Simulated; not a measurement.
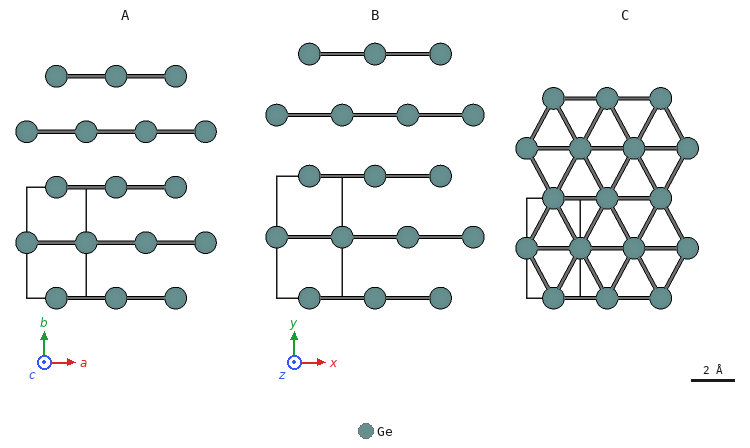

A scan of crystalline Ge (Cmmm): the cell is strained equally along x and y, with the atoms kept at their fractional coordinates. x, y and z are the Cartesian axes of the input. A ball-and-stick model of the conventional cell (2 times the calculation's cell), repeated 3 × 2 × 2 with one cell outlined, seen along the c axis. Lengths and directions refer to the drawn axes.

Level of theory: DFT PBEsol, scalar-relativistic, plane waves, PAW. Set-up: plane-wave cutoff 420 eV; k-point mesh 20 × 20 × 18; occupations gaussian; smearing width 0.15 eV; no spin polarisation. Energies (free energies at the smearing named) are counted from the cell as listed in its source, which wasn't relaxed.

**Order these geometries by energy, lowest first.**

Lowest first: A (the strain 0.00, 0.0 meV/atom), C (the strain −0.10, 204.6 meV/atom), B (the strain 0.10, 248.8 meV/atom). Over the whole scan: of the computed points the lowest is at the strain −0.025, −10.1 meV/atom. The unrelaxed reference is under a pressure of −4.1 GPa, which tilts the curve. The distortion keeps the space group Cmmm. At the strain −0.10 the cell of the drawing goes a 2.794 → 2.515 Å, b 5.201 → 4.681 Å.

Time and hardware: 10 of the runs behind this (PBEsol single point) took 8.6 to 19 s of wall time each (median 11 s), on one thread of Arm Neoverse V1 or Intel Xeon Platinum 8488C (Sapphire Rapids). Launch command: `dft run input.yaml --threads 1 --pin off --max-ram 2560MiB --backend cpu --events-out ev --progress --plain --runs-dir out`. The hosts were shared with other jobs. The program was a development build.
